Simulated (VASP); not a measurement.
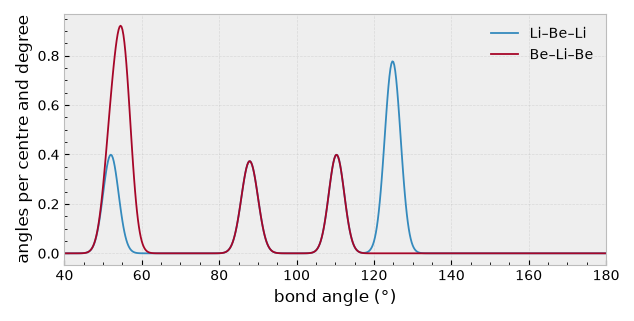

Bond-angle distributions computed from the structure of LiBe; each angle is a Gaussian of σ = 2.0°. Bonds counted: Be–Li up to 2.63 Å. Basis of the simulation: the end point of a relaxation with VASP Kohn-Sham DFT of a periodic cell, r2SCAN, VASP PAW PBE potentials, recommended (VASP 6.6.1).

> Where do the angles cluster?

Li–Be–Li: 52° (2 per centre); 87–89° (2 per centre); 110° (2 per centre); 124–125° (4 per centre)
Be–Li–Be: 52–56° (6 per centre); 87–89° (2 per centre); 110° (2 per centre)

The structure has space group P2_1/m (No. 11); other forms of this composition would give other results.

Time and hardware: the r2SCAN cell relaxation behind this (4 atoms in its input) needed 17 min of wall time on one MPI rank of Intel Xeon 6975P-C (Granite Rapids). The host was shared, so the time is rough.
